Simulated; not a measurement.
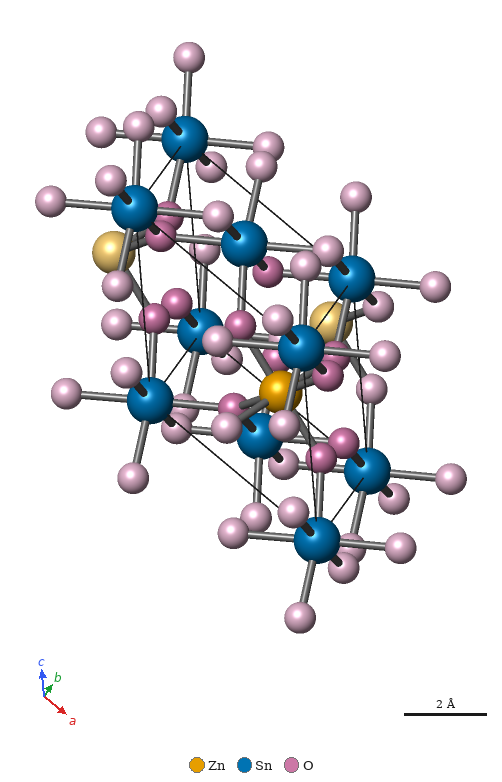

*The structure (ball-and-stick view of the cell of the calculation, seen slightly off an axis; neighbours outside the cell are drawn fainter). An atom can appear more than once, as a periodic image.*

# Single-point calculation, with input and output: ZnSn2O8

ZnSn2O8 (defect cell, 11 atoms in the cell), computed with DFT, PBE, plane waves, PAW, no spin polarisation.

The structure derives from a Materials Project entry.

### Input file
```yaml
crystal:
  lattice:
    - [0.0, 4.8271903452, -3.2381522545]
    - [0.0, -4.8271903452, -3.2381522545]
    - [-4.8271903452, 0.0, 3.2381522545]
  atoms:
    - { symbol: Zn, position: [-0.25, 0.25, 0.5] }
    - { symbol: Sn, position: [-0.0025751032, -0.0025751032, 0.0] }
    - { symbol: Sn, position: [0.5025751032, 0.5025751032, 0.0] }
    - { symbol: O, position: [0.5520505501, 0.75, 0.8020505501] }
    - { symbol: O, position: [0.0615161638, 0.25, 0.8115161638] }
    - { symbol: O, position: [0.9479494499, 0.75, 0.1979494499] }
    - { symbol: O, position: [0.4384838362, 0.25, 0.1884838362] }
    - { symbol: O, position: [0.5326911462, 0.2278080627, 0.6951169165] }
    - { symbol: O, position: [-0.0326911462, 0.6624257702, 0.6951169165] }
    - { symbol: O, position: [0.5326911462, 0.8375742298, 0.3048830835] }
    - { symbol: O, position: [-0.0326911462, 0.2721919373, 0.3048830835] }
basis:
  ecutwfc: "300 eV"
  xc_grid: 2
kpoints:
  mp_grid: { grid: [3, 3, 3], shift: [0.0, 0.0, 0.0] }
hamiltonian:
  xc: pbe
scf:
  occupations: { method: gaussian, width: 0.02 }
  algorithm: direct_min
output:
  forces: true
  eigenvalues: true
```

Launch command:
```bash
dft run input.yaml --threads 4 --pin off --max-ram 10240MiB --backend cpu --events-out ev --progress --plain --runs-dir out
```

### What the program printed
```
Warning: basis.ecutwfc = 300 eV is below the records' recommended 420 eV, and the density's cutoff is lower with it unless basis.ecutrho_ratio is high enough to keep the records' density cutoff: compare with a run at a higher cutoff
Engine: dft, aarch64-unknown-linux-gnu
Pseudopotentials: kind: paw
Pseudopotential: Zn, paw, valence charge 12, recommended cutoff 420 eV (normal), Zn.paw
Pseudopotential: Sn, paw, valence charge 14, recommended cutoff 420 eV (normal), Sn.paw
Pseudopotential: O, paw, valence charge 6, recommended cutoff 420 eV (normal), O.paw
Functional definition: PBE
  parameter kappa = 0.804
  parameter beta = 0.06672455060314922
  exchange = pbe_x(kappa = kappa, mu = beta*pi^2/3)
  correlation = pbe_c(beta = beta)
Crystal: 11 atoms, lattice volume = 150.909 Å³
Basis set: ecut = 300 eV, 1809 PW (Γ), exchange–correlation on 72×72×72 points (8 copies of the dense FFT grid, shifted against one another)
Bands: 55, of which v1, the nominal top of the filled ones, is band 44 counted from 1 (43 counted from 0)
Symmetry: 8 space group operations
Space group: Immm (ITA 71), of the structure as read, at distance tolerance 5.3e-5 Å
k-points: 8 of 27
Non-local potential: Zn, projectors of the file, l = 0: 2, l = 1: 2, l = 2: 3, l = 3: 1
Non-local potential: Sn, projectors of the file, l = 0: 2, l = 1: 2, l = 2: 2, l = 3: 2
Non-local potential: O, projectors of the file, l = 0: 2, l = 1: 2, l = 2: 1
PAW form: soft (Blöchl's): semilocal exchange-correlation on the pseudo side does not see the compensation charge
PAW one-centre angular grid: Zn, 590 points (default); XC on 64 Gauss nodes
PAW one-centre angular grid: Sn, 590 points (default); XC on 64 Gauss nodes
PAW one-centre angular grid: O, 110 points (default); XC on 64 Gauss nodes
Initial density: superposition of atomic densities (neutral atoms: chi_scale 0, normalization atom), corrected by the library's trained network
Initial wavefunctions: pseudopotential atomic-orbital guess
Functional: x = pbe(κ = 0.804, μ = 0.2195149727645171), c = pbe(β = 0.06672455060314922)
SCF iter   1: F=—  HF=-19886.057624 eV  |F-HF|=—  |Δ(HF+E_count)|=         —  Δρ=2.14e-2  dr2=3.47e-1  ethr=1.77e-3  ⟨swp⟩=7.4  Hψ=1812  notcnv=0
preconditioner: auto → LDOS  [metal: Δε(μ)=0.008 eV  Ē_g=15.312 eV  σ=0.020 eV  W_gap=0.21  n_scr=42 (ndim 8)  ℏωp=28.4 eV  f_vac=0.089  D(μ)=38.81/eV (n_scr^D=814)  β→1.0]
SCF iter   2: F=—  HF=-19886.112830 eV  |F-HF|=—  |Δ(HF+E_count)|=   5.52e-2  Δρ=2.10e-2  dr2=8.12e-1  ethr=3.95e-4  ⟨swp⟩=4.5  Hψ=1257  notcnv=0  defer=2
SCF iter   3: F=—  HF=-19886.042550 eV  |F-HF|=—  |Δ(HF+E_count)|=   7.03e-2  Δρ=5.48e-3  dr2=5.92e-2  ethr=3.95e-4  ⟨swp⟩=2.9  Hψ=890  notcnv=0
iter 4 solved again at ethr=2.10e-7 eV; its pass at ethr=6.73e-5 eV (dr2=1.85e-4 eV) is discarded
SCF iter   4: F=—  HF=-19886.039810 eV  |F-HF|=—  |Δ(HF+E_count)|=   2.74e-3  Δρ=3.30e-4  dr2=1.77e-4  ethr=2.10e-7  ⟨swp⟩=4.6  Hψ=2032  notcnv=0  defer=2
SCF iter   5: F=—  HF=-19886.039794 eV  |F-HF|=—  |Δ(HF+E_count)|=   1.61e-5  Δρ=4.99e-5  dr2=2.51e-6  ethr=2.02e-7  ⟨swp⟩=2.2  Hψ=805  notcnv=0  defer=2
SCF iter   6: F=—  HF=-19886.039793 eV  |F-HF|=—  |Δ(HF+E_count)|=   5.35e-7  Δρ=9.12e-6  dr2=7.54e-8  ethr=2.86e-9  ⟨swp⟩=3.8  Hψ=1097  notcnv=0  defer=1
SCF iter   7: F=-19886.039793 eV  HF=-19886.039793 eV  |F-HF|=2.87e-9  |Δ(HF+E_count)|=   3.01e-8  Δρ=1.92e-6  dr2=3.37e-9  ethr=8.57e-11  ⟨swp⟩=3.1  Hψ=977  notcnv=0
SCF 1 converged in 7 iterations: F = -19886.039793 eV  dr2 = 3.37e-9
  Residual-converged pass: ⟨swp⟩=3.0  Hψ=853  notcnv=0  max |occ|·‖R‖ = 6.6e-6 eV (tolerance 6.7e-6 eV)  dr2=3.62e-9  dr2_onsite=5.19e-10  max |Δocc| = 7.3e-11
  greatest PAW one-centre occupation: 0.996 electrons in one spin orbital (limit 2), on the Sn atom at site 2 (counted from 0), in its partial waves of l = 2
```

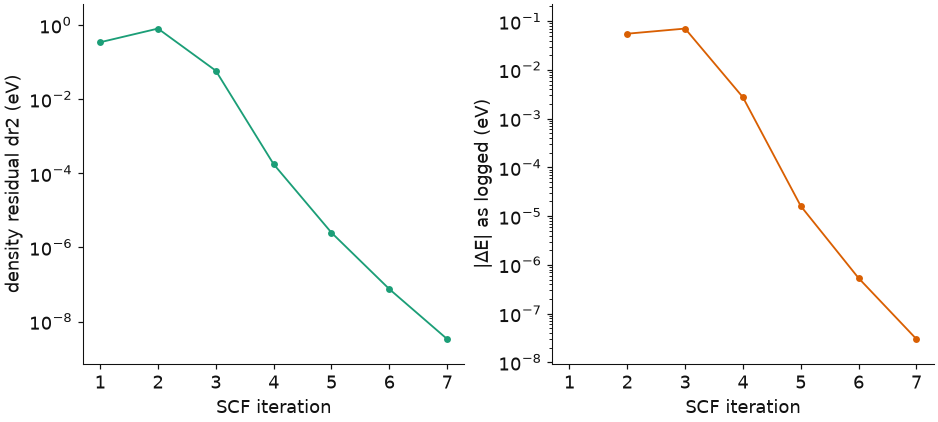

*Convergence of the self-consistent field: density residual dr2 and size of the energy change against the SCF iteration.*

The residual comes down, with one marked jump up, by a factor of about 2.5, at step 2.

```
SCF converged after 7 iterations
Stability not checked: this state was not tested for a lower state beside it, because a direct minimisation reached the state, and no test of it is asked (direct_minimisation; see scf.lower_state_search)
Free energy (F): -19886.039793 eV
Harris-Foulkes:  -19886.039793 eV  (|F-HF|=2.87e-9)
Internal energy: -19886.030692 eV  (E = F + TS)
E sigma→0 (E₀):  -19886.035243 eV
Entropy (-TS):   -0.009101 eV (-0.827 meV/atom)
Fermi energy:    4.062332 eV
--- Per-component energies (eV) ---
  E_band       = -436.261746
  E_kinetic    = 1900.669886
  E_local      = -7190.585768  (includes V_loc(G=0)·N_el)
  E_nonlocal   = 920.252005
  E_hartree    = 3162.935284
  E_xc         = -1480.239865
  E_vxc        = -982.280065  (∫ρ·V_xc dr)
  E_paw        = -11371.652509  (= ΣΔE_a)
  E_vpaw       = -1410.260365  (= ΣTr[D̂ρ^β])
  E_aug_tail   = 0.072249  (compensation charges beyond the density's cutoff)
  E_ewald      = -5827.481974
  E_smearing   = -0.009101  (= −TS)
  E_closure    = 0.000000  (closes the sum)
  Σ components = -19886.039793   (vs F -19886.039793, Δ=0.00e0)
--- Forces (eV/Å), atoms counted from 1 ---
  atom   1  Zn    -0.00000000     0.00000000    -0.00000000
  atom   2  Sn    -0.00000000     0.00000000     0.00255012
  atom   3  Sn     0.00000000     0.00000000    -0.00255012
  atom   4  O      0.01799608    -0.01799608     0.00000000
  atom   5  O      0.02186020    -0.02186020     0.00000000
  atom   6  O     -0.01799608     0.01799608     0.00000000
  atom   7  O     -0.02186020     0.02186020     0.00000000
  atom   8  O      0.00828602     0.00828602     0.00390538
  atom   9  O      0.00828602     0.00828602    -0.00390538
  atom  10  O     -0.00828602    -0.00828602     0.00390538
  atom  11  O     -0.00828602    -0.00828602    -0.00390538
  max |Σ_I F_I| component: 1.39e-17 eV/Å
--- Band table (eV; the first three rows and the last of 8) ---
  k-point 0: bands = ["-16.3042", "-16.2126", "-15.8611", "-15.6029", "-15.5855", "-15.4930", "-15.4642", "-15.4430", "-15.4035", "-15.3725", "-13.7365", "-12.7666", "-12.3144", "-12.2333", "-12.1404", "-11.9085", "-11.3781", "-11.0040", "-2.6137", "-2.1678", "-2.0773", "-1.6606", "-1.4753", "-1.4611", "-1.3788", "0.3032", "0.3405", "0.6384", "1.4582", "1.5796", "1.8217", "2.0112", "2.6809", "2.9473", "3.0915", "3.3311", "3.5157", "3.5451", "3.5918", "3.6837", "3.7577", "3.8120", "3.8391", "4.1050", "4.2211", "4.2426", "4.4369", "7.1543", "9.7576", "11.4542", "12.9621", "13.4467", "13.8036", "14.5542", "15.2059"]
  k-point 1: bands = ["-16.3020", "-16.2184", "-15.8532", "-15.6009", "-15.5838", "-15.4928", "-15.4617", "-15.4447", "-15.4025", "-15.3733", "-13.5025", "-12.7914", "-12.6641", "-12.2421", "-12.2281", "-11.8328", "-11.2907", "-10.9979", "-2.7759", "-1.7895", "-1.6119", "-1.5289", "-1.3757", "-1.3250", "-1.2000", "0.0419", "0.3399", "0.6179", "1.1764", "1.5019", "1.6055", "1.6759", "2.3732", "2.9024", "3.0070", "3.2085", "3.4730", "3.4786", "3.6521", "3.6749", "3.6851", "3.7619", "4.0534", "4.0830", "4.1756", "4.2133", "4.2810", "8.2575", "10.3068", "11.3926", "12.8064", "13.4741", "13.8337", "15.2178", "15.2628"]
  k-point 2: bands = ["-16.1538", "-16.1097", "-15.9304", "-15.8009", "-15.5631", "-15.4724", "-15.4585", "-15.4539", "-15.4480", "-15.4247", "-13.4795", "-12.9777", "-12.4943", "-12.2500", "-11.9731", "-11.6678", "-11.3422", "-11.3148", "-2.5786", "-1.9121", "-1.7730", "-1.4975", "-1.3923", "-1.3512", "-1.2108", "-0.0679", "0.7716", "0.8743", "1.1023", "1.5923", "1.7247", "1.8098", "2.1659", "2.6842", "2.7777", "3.0663", "3.2165", "3.4163", "3.4949", "3.6925", "3.7858", "3.8520", "3.9803", "4.0992", "4.1073", "4.2039", "4.2433", "8.7023", "10.0121", "12.4916", "12.5608", "13.3325", "14.2847", "14.3542", "14.9223"]
  k-point 7: bands = ["-16.2979", "-16.2321", "-15.8499", "-15.6035", "-15.5847", "-15.4927", "-15.4593", "-15.4466", "-15.4032", "-15.3755", "-13.2952", "-12.8993", "-12.5846", "-12.3728", "-12.2451", "-11.8522", "-11.4068", "-10.9637", "-2.6605", "-2.1377", "-1.6207", "-1.3734", "-1.3449", "-1.2346", "-0.7916", "-0.0723", "0.5893", "0.7889", "1.3285", "1.6455", "1.6667", "1.7318", "2.3714", "2.6947", "2.9016", "3.1712", "3.2778", "3.3732", "3.4283", "3.5165", "3.5748", "3.7468", "3.8214", "3.8249", "3.8884", "4.0595", "4.2354", "8.8141", "10.5274", "11.8592", "12.4350", "13.7479", "13.9638", "15.0423", "15.2809"]
```

### Summary

```tsv
quantity	value
outcome	converged
electrons treated	88
free energy	−19886.0398 eV
Fermi energy	4.062 eV
gap on the k-point mesh	none (metallic)
largest force (length of the vector)	0.031 eV/Å
hardware	4 threads of Arm Neoverse V1, 24 GiB of memory available, shared host
wall time	6.2 s (CPU time 24 s)
peak memory	0.5 GiB
```

Settings noted for this run: basis.ecutwfc set to 300 eV (from 420); scf.algorithm set to direct_min. These settings are looser than, or depart from, a standard set-up, so the numbers are not reference values for this system. The program warns: the cutoff is below the recommended one.
